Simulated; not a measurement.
Single-point calculation, with input and output: MoSe2

System: MoSe2 (R3m, 6 atoms in the cell).
Method: DFT PBE+U, spin-orbit coupling, plane waves, PAW, Ueff = 5 eV on Mo atom 1 d; Ueff = 5 eV on Mo atom 4 d.

The structure derives from an entry of the Crystallography Open Database. The run did not end well. It belongs to a series of runs on one base structure; here: random orbitals: random, high filling. Figures and captions count atoms from 1; the log counts them from 0 in places.

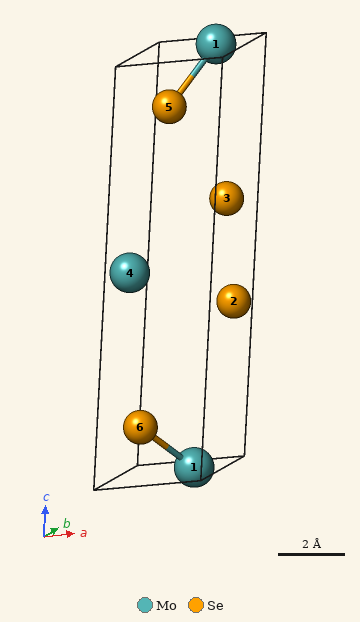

*The input geometry (ball-and-stick view of the reduced cell, seen slightly off an axis; atoms are numbered from 1 in the order of the input).*

Near neighbours in the crystal (not all of them lie inside the picture): Mo has 6 Se at 2.49 Å; Se has 3 Mo at 2.49 Å.

Input file:
```yaml
crystal:
  lattice:
    - [1.64600053, -0.95031885, 12.92799674]
    - [-1.64600053, -0.95031885, 12.92799674]
    - [0.0, -3.8012754, 12.92799674]
  atoms:
    - { symbol: Mo, position: [0.6667, 0.6667, 0.66665], spin: 2.0, spin_axis: [0.57735, 0.57735, 0.57735] }
    - { symbol: Se, position: [0.2503666667, 0.2503666667, 0.8748166666] }
    - { symbol: Se, position: [0.4167, 0.4167, 0.79165] }
    - { symbol: Mo, position: [0.6667, 0.6667, 0.16665], spin: 2.0, spin_axis: [-0.57735, -0.57735, -0.57735] }
    - { symbol: Se, position: [0.2503666667, 0.2503666667, 0.3748166666] }
    - { symbol: Se, position: [0.4167, 0.4167, 0.29165] }
basis:
  ecutwfc: 420
  ecutrho_ratio: 4
kpoints:
  mp_grid: { grid: [7, 7, 7] }
hamiltonian:
  xc: pbe
  hubbard:
    sites:
      - { site: 0, l: d, u_eff: 5.0, starting_ns: [{ occupation_matrix: s0 }] }
      - { site: 3, l: d, u_eff: 5.0, starting_ns: [{ occupation_matrix: s3 }] }
    occupation_matrices:
      s0:
        spinor_matrix:
          - [[0.19014, 0.0], [-0.03083, 0.0213], [-0.1113, 0.21641], [0.10914, 0.00716], [0.07959, 0.14002], [0.06228, -0.06228], [-0.00349, 0.01908], [0.03847, 0.11995], [0.04257, -0.03733], [0.08038, 0.02212]]
          - [[-0.03083, -0.0213], [0.10444, 0.0], [-0.07563, 0.00227], [-0.16147, -0.1092], [0.06812, -0.07981], [-0.01908, 0.00349], [0.03091, -0.03091], [-0.02685, 0.02851], [-0.09907, 0.01913], [-0.00428, -0.05415]]
          - [[-0.1113, -0.21641], [-0.07563, -0.00227], [0.57626, 0.0], [0.13364, 0.06005], [0.0051, -0.1446], [-0.11995, -0.03847], [-0.02851, 0.02685], [0.2036, -0.2036], [0.0709, -0.02694], [-0.05106, -0.05479]]
          - [[0.10914, -0.00716], [-0.16147, 0.1092], [0.13364, -0.06005], [0.47375, 0.0], [-0.00972, 0.25011], [0.03733, -0.04257], [-0.01913, 0.09907], [0.02694, -0.0709], [0.16608, -0.16608], [0.08799, 0.09511]]
          - [[0.07959, -0.14002], [0.06812, 0.07981], [0.0051, 0.1446], [-0.00972, -0.25011], [0.25389, 0.0], [-0.02212, -0.08038], [0.05415, 0.00428], [0.05479, 0.05106], [-0.09511, -0.08799], [0.08561, -0.08561]]
          - [[0.06228, 0.06228], [-0.01908, -0.00349], [-0.11995, 0.03847], [0.03733, 0.04257], [-0.02212, 0.08038], [0.06559, 0.0], [-0.00826, 0.00571], [-0.02982, 0.05799], [0.02924, 0.00192], [0.02133, 0.03752]]
          - [[-0.00349, -0.01908], [0.03091, 0.03091], [-0.02851, -0.02685], [-0.01913, -0.09907], [0.05415, -0.00428], [-0.00826, -0.00571], [0.04263, 0.0], [-0.02027, 0.00061], [-0.04327, -0.02926], [0.01825, -0.02138]]
          - [[0.03847, -0.11995], [-0.02685, -0.02851], [0.2036, 0.2036], [0.02694, 0.0709], [0.05479, -0.05106], [-0.02982, -0.05799], [-0.02027, -0.00061], [0.16905, 0.0], [0.03581, 0.01609], [0.00137, -0.03875]]
          - [[0.04257, 0.03733], [-0.09907, -0.01913], [0.0709, 0.02694], [0.16608, 0.16608], [-0.09511, 0.08799], [0.02924, -0.00192], [-0.04327, 0.02926], [0.03581, -0.01609], [0.14158, 0.0], [-0.00261, 0.06702]]
          - [[0.08038, -0.02212], [-0.00428, 0.05415], [-0.05106, 0.05479], [0.08799, -0.09511], [0.08561, 0.08561], [0.02133, -0.03752], [0.01825, 0.02138], [0.00137, 0.03875], [-0.00261, -0.06702], [0.08267, 0.0]]
      s3:
        spinor_matrix:
          - [[0.06559, 0.0], [-0.00826, 0.00571], [-0.02982, 0.05799], [0.02924, 0.00192], [0.02133, 0.03752], [-0.06228, 0.06228], [0.00349, -0.01908], [-0.03847, -0.11995], [-0.04257, 0.03733], [-0.08038, -0.02212]]
          - [[-0.00826, -0.00571], [0.04263, 0.0], [-0.02027, 0.00061], [-0.04327, -0.02926], [0.01825, -0.02138], [0.01908, -0.00349], [-0.03091, 0.03091], [0.02685, -0.02851], [0.09907, -0.01913], [0.00428, 0.05415]]
          - [[-0.02982, -0.05799], [-0.02027, -0.00061], [0.16905, 0.0], [0.03581, 0.01609], [0.00137, -0.03875], [0.11995, 0.03847], [0.02851, -0.02685], [-0.2036, 0.2036], [-0.0709, 0.02694], [0.05106, 0.05479]]
          - [[0.02924, -0.00192], [-0.04327, 0.02926], [0.03581, -0.01609], [0.14158, 0.0], [-0.00261, 0.06702], [-0.03733, 0.04257], [0.01913, -0.09907], [-0.02694, 0.0709], [-0.16608, 0.16608], [-0.08799, -0.09511]]
          - [[0.02133, -0.03752], [0.01825, 0.02138], [0.00137, 0.03875], [-0.00261, -0.06702], [0.08267, 0.0], [0.02212, 0.08038], [-0.05415, -0.00428], [-0.05479, -0.05106], [0.09511, 0.08799], [-0.08561, 0.08561]]
          - [[-0.06228, -0.06228], [0.01908, 0.00349], [0.11995, -0.03847], [-0.03733, -0.04257], [0.02212, -0.08038], [0.19014, 0.0], [-0.03083, 0.0213], [-0.1113, 0.21641], [0.10914, 0.00716], [0.07959, 0.14002]]
          - [[0.00349, 0.01908], [-0.03091, -0.03091], [0.02851, 0.02685], [0.01913, 0.09907], [-0.05415, 0.00428], [-0.03083, -0.0213], [0.10444, 0.0], [-0.07563, 0.00227], [-0.16147, -0.1092], [0.06812, -0.07981]]
          - [[-0.03847, 0.11995], [0.02685, 0.02851], [-0.2036, -0.2036], [-0.02694, -0.0709], [-0.05479, 0.05106], [-0.1113, -0.21641], [-0.07563, -0.00227], [0.57626, 0.0], [0.13364, 0.06005], [0.0051, -0.1446]]
          - [[-0.04257, -0.03733], [0.09907, 0.01913], [-0.0709, -0.02694], [-0.16608, -0.16608], [0.09511, -0.08799], [0.10914, -0.00716], [-0.16147, 0.1092], [0.13364, -0.06005], [0.47375, 0.0], [-0.00972, 0.25011]]
          - [[-0.08038, 0.02212], [0.00428, -0.05415], [0.05106, -0.05479], [-0.08799, 0.09511], [-0.08561, -0.08561], [0.07959, -0.14002], [0.06812, 0.07981], [0.0051, 0.1446], [-0.00972, -0.25011], [0.25389, 0.0]]
    ns_hold: { iters: 12 }
scf:
  occupations: { method: gaussian, width: 0.05 }
  lower_state_search: "off"
  max_iter: 150
output:
  forces: true
  stress: true
  eigenvalues: true
  populations: true
  hubbard: { sites: [{ site: 0, l: d }, { site: 3, l: d }] }
magnetization:
  noncollinear: true
  spin_orbit: true
```

Launched with:
```bash
dft run input.yaml --threads 8 --pin off --max-ram 12288MiB --backend cpu --events-out ev --progress --plain --runs-dir out
```

The program's output:
```
Warning: crystal.symmetry: narrowed to the stabiliser of the occupation matrices — unitary ops 1 → 1, anti-unitary 1 → 0; lowered by the specified shells (site 0, l: d), (site 3, l: d); largest admitted image defect 2.2e-16, smallest excluded 5.0e-1 — at a splitting's scale: the group the occupation matrices' own texture admits
Warning: output.stress: scf.convergence.dr2_threshold = 1e-7 eV (the SCF's general default) is looser than the 6e-10 eV advised for a printed stress (1e-10 eV for each atom of the cell: 6). What an SCF threshold leaves in a stress goes as its square root, and in the free energy as the threshold itself, and one threshold admits the most on a small cell: of the crystals measured, under no hybrid functional and no lock of the moments, on runs that ended without the residual-converged pass, on stresses that held no estimate of that error, the worst erred by over 100 MPa in a component at 1e-7 eV an atom and by under 5 at 1e-10. Set scf.convergence.dr2_threshold to 6e-10 eV or tighter. The threshold is an SCF's pass mark: one that does not reach it within its budget of iterations ends unconverged, or closes short of it on a stop that the run arms, and scf.convergence.dr2_threshold's page says what that costs each kind of run
basis.fft_grid_basis auto: the FFT boxes are laid along the combinations [[1, 0, -1], [0, 1, -1], [1, 1, -1]] of the cell's own vectors, 3.292, 3.292 and 13.067 Å long. The dense box has 24×24×90 points. Along the cell's own vectors, as sized, it would have 90×90×96, 15.00 times as many. basis.fft_grid_basis: typed keeps the cell's own vectors: state it where this run's energies or levels are differenced outside the engine with another run's, or held beside a run that keeps those vectors.
Mo: projections on atomic orbitals take those of the free atom [Ar 3d10] 4s2 4p6 4d5 5s1, of charge +0.00 (hamiltonian.pseudopotentials.projection_atoms); the dataset's partial waves leave at most 3.4e-8 of an orbital's norm unspanned inside its sphere
Se: projections on atomic orbitals take those of the free atom [Ar] 3d10 4s2 4p4, of charge +0.00 (hamiltonian.pseudopotentials.projection_atoms); the dataset's partial waves leave at most 1.8e-9 of an orbital's norm unspanned inside its sphere
Engine: dft, aarch64-unknown-linux-gnu
Pseudopotentials: kind: paw_fr
Pseudopotential: Mo, paw_fr, valence charge 14, recommended cutoff 420 eV (normal), Mo.paw#standard-fr
Pseudopotential: Se, paw_fr, valence charge 16, recommended cutoff 420 eV (normal), Se.paw#standard-fr
Functional definition: PBE
  parameter kappa = 0.804
  parameter beta = 0.06672455060314922
  exchange = pbe_x(kappa = kappa, mu = beta*pi^2/3)
  correlation = pbe_c(beta = beta)
Crystal: 6 atoms, lattice volume = 121.334 Å³
Basis set: ecut = 420 eV, 2407 PW (Γ), FFT grids on a1−a3, a2−a3, a1+a2−a3, exchange–correlation on 48×48×180 points (8 copies of the dense FFT grid, shifted against one another)
Bands: 112, of which v1, the nominal top of the filled ones, is band 92 counted from 1 (91 counted from 0)
Symmetry: 1 space group operations
k-points: 343
Projection manifold: j_resolved (fully-relativistic pseudo-atomic orbitals)
Non-local potential: Mo, projectors of the file, l = 0: 3, l = 1: 4, l = 2: 4, l = 3: 2
Non-local potential: Se, projectors of the file, l = 0: 2, l = 1: 4, l = 2: 6, l = 3: 2
PAW form: soft (Blöchl's): semilocal exchange-correlation on the pseudo side does not see the compensation charge
PAW one-centre angular grid: Mo, 590 points (default); XC on 64 Gauss nodes
PAW one-centre angular grid: Se, 590 points (default); XC on 96 Gauss nodes
Initial density: superposition of atomic densities (chi_scale 0.1, normalization cell)
Starting moments: Σ|m| = 4 μB on 2 of 6 sites
Initial wavefunctions: pseudopotential atomic-orbital guess
Functional: x = pbe(κ = 0.804, μ = 0.2195149727645171), c = pbe(β = 0.06672455060314922)
SCF iter   1: F=—  HF=-31777.984853 eV  |F-HF|=—  |Δ(HF+E_count)|=         —  Δρ=9.36e-2  dr2=2.02e1  dr2_m=1.11e0  ethr=3.10e-3  |M|=2.12e-2 ∫|m|=3.05e0 μB  |m|>n=0.0e0 m-floor=0.0e0 τ_xc=1.7e-15 mc-row=0.0e0  β_m=0.30  ⟨swp⟩=5.4  Hψ=158176  notcnv=0  defer=1757
preconditioner: auto → Kerker (q_TF=auto, 2.605 Å⁻¹)  [metal: Δε(μ)=0.000 eV  Ē_g=10.002 eV  σ=0.050 eV  W_gap=0.00  n_scr=46 (ndim 8)  ℏωp=20.2 eV  f_vac=0.029  D(μ)=5.53/eV (n_scr^D=58)]
spin=Noncollinear: Kerker preconditioning applied to the charge; magnetization (m_x, m_y, m_z) channels mix plain (no charge-response kernel on spin).
SCF iter   2: F=—  HF=-31775.260083 eV  |F-HF|=—  |Δ(HF+E_count)|=    2.72e0  Δρ=5.57e-2  dr2=6.25e0  dr2_m=5.51e-1  ethr=3.10e-3  |M|=2.25e-2 ∫|m|=3.12e0 μB  |m|>n=0.0e0 m-floor=0.0e0 τ_xc=2.0e-3 mc-row=0.0e0  β_m=0.30  ⟨swp⟩=2.2  Hψ=57975  notcnv=0  defer=4884
SCF iter   3: F=—  HF=-31774.190806 eV  |F-HF|=—  |Δ(HF+E_count)|=    1.07e0  Δρ=1.87e-2  dr2=5.76e-1  dr2_m=2.92e-1  ethr=3.10e-3  |M|=1.75e-2 ∫|m|=3.24e0 μB  |m|>n=0.0e0 m-floor=0.0e0 τ_xc=3.1e-3 mc-row=0.0e0  β_m=0.30  ⟨swp⟩=3.3  Hψ=54389  notcnv=0  defer=4868
SCF iter   4: F=—  HF=-31774.317570 eV  |F-HF|=—  |Δ(HF+E_count)|=   1.27e-1  Δρ=1.78e-2  dr2=6.20e-1  dr2_m=1.62e-1  ethr=6.27e-4  |M|=2.06e-2 ∫|m|=3.15e0 μB  |m|>n=0.0e0 m-floor=0.0e0 τ_xc=3.4e-3 mc-row=0.0e0  β_m=0.30  ⟨swp⟩=3.8  Hψ=78427  notcnv=0  defer=4814
SCF iter   5: F=—  HF=-31774.234081 eV  |F-HF|=—  |Δ(HF+E_count)|=   8.35e-2  Δρ=1.05e-2  dr2=9.24e-2  dr2_m=9.17e-2  ethr=6.27e-4  |M|=1.92e-2 ∫|m|=3.18e0 μB  |m|>n=0.0e0 m-floor=0.0e0 τ_xc=4.1e-3 mc-row=0.0e0  β_m=0.30  ⟨swp⟩=3.0  Hψ=48262  notcnv=0  defer=4814
```

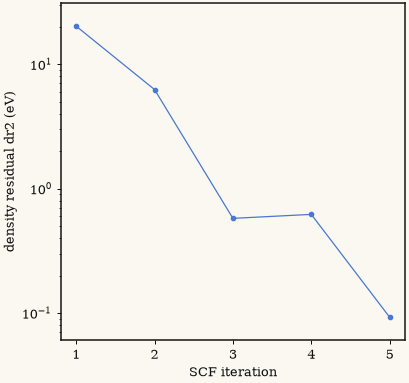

*Convergence of the self-consistent field: density residual dr2 against the SCF iteration.*

The run ended after 5 iterations.

```
Error: SIGTERM received: cancelled by the caller after 5 completed SCF iterations
```

Outcome:

- outcome: stopped at the time limit
- space group (tolerance 0.01 Å): R3m (160)
- hardware: 8 threads of Arm Neoverse N1, 16 GiB of memory available, shared host
- wall time: 3.9 min (CPU time 31 min)
- peak memory: 9.9 GiB

What went wrong:

The run was cut off by its time limit, so the output is incomplete. The program warns: the SCF threshold is looser than advised for the printed stress; the occupation matrices lower the symmetry.
